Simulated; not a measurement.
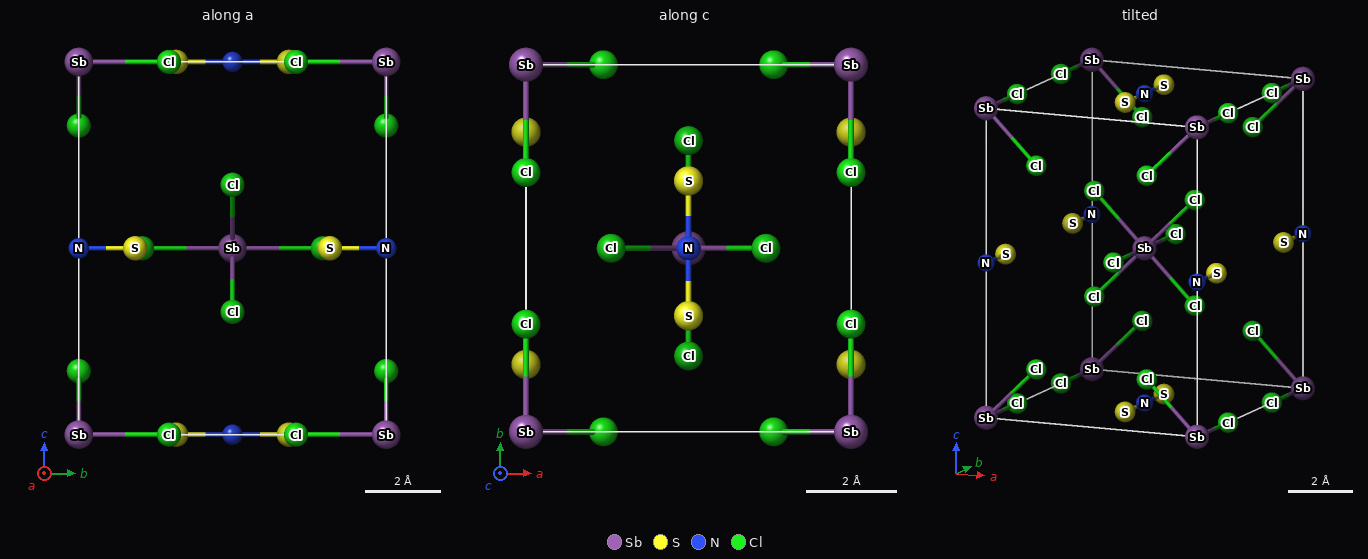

An orthographic ball-and-stick view of the structure, along the a axis, along the c axis and slightly off an axis. The frame is the conventional unit cell; atoms at its boundary are shown with their periodic copies.

Formula?

Answer. SbS2NCl6. The cell holds 2 Sb, 4 S, 2 N, 12 Cl, counting shared atoms by their share.

To which lattice type does it belong?

Answer. Body-centred orthorhombic.

State the space group and its number.

Answer. Immm (No. 71), with Sb on 2a, S on 4h, N on 2c, Cl on 4g and Cl on 8m.

To which atoms is each S bonded?

Answer. One N at about 1.5 Å.

What are the neighbours of N?

Answer. Each N has two S in a linear arrangement at about 1.5 Å.

Is the bonded network molecular, chain-like, layered or three-dimensional?

Answer. The bonds build separate SbCl6 and S2N groups.

The starting point was a structure as deposited in the Crystallography Open Database. The geometry comes from a coarse first relaxation with DFT PBE, scalar-relativistic, plane waves, PAW.

Run time: the PBE cell relaxation behind this (10 atoms in its input) needed 95 s of wall time on one thread of Arm Neoverse V1, with a peak memory of 0.59 GiB. The host was shared with other jobs. The program was a development build.
